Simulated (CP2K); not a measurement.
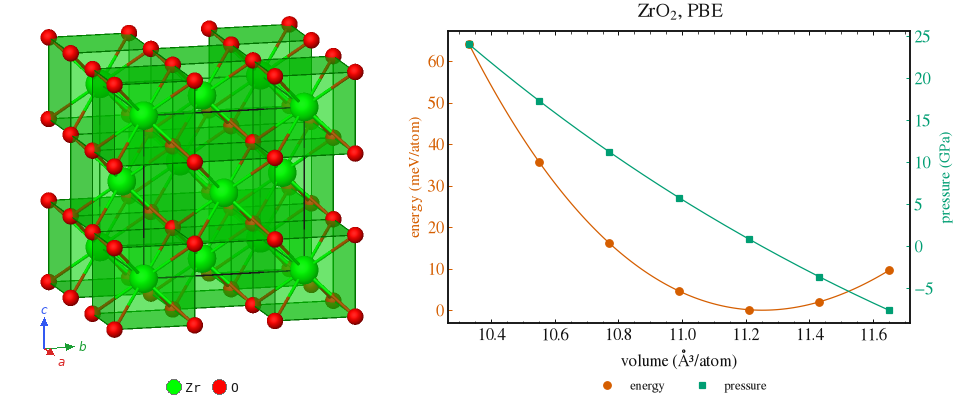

Calculation (CP2K 2026.2): DFT in Gaussian orbitals with a plane-wave density, no spin polarisation; energies at scaled volumes of the given cell, shape and fractions fixed, counted from the fit's minimum, third-order Birch-Murnaghan fit. Level: PBE.

k mesh 9×9×9; occupations Fermi–Dirac; smearing width 0.05 eV; potentials GTH PBE with UZH TZVP basis; density cutoff 8163 eV; program settings ngrids 5, basis sets Zr TZVP-MOLOPT-PBE-GTH-q12, basis sets O TZVP-MOLOPT-PBE-GTH-q6, cutoff ry 600 Ry, rel cutoff ry 60 Ry.

Cell as given: a = 3.599 Å, b = 3.599 Å, c = 3.599 Å, α = 60.00°, β = 60.00°, γ = 60.00°; 3 atoms.

Energy and pressure against volume for ZrO₂, space group Fm-3m (No. 225). The conventional cell is drawn beside the plot.

A third-order Birch–Murnaghan fit gives V0 = 11.25 Å³/atom, B0 = 233 GPa and B′ = 4.5. The energy is 63.99 meV/atom at volume 10.33 Å³/atom and 9.57 meV/atom at 11.65 Å³/atom; the lowest computed point is at volume 11.21 Å³/atom (0.09 meV/atom). The pressure falls from 24.02 GPa at volume 10.33 Å³/atom to −7.61 GPa at 11.65 Å³/atom, and changes sign near 11.25 Å³/atom.

Timing: a run of the PBE equation of state behind this (3 atoms in its input) took 15 min of wall time on one thread of Intel Xeon Platinum 8375C (Ice Lake). The host was shared with other jobs.
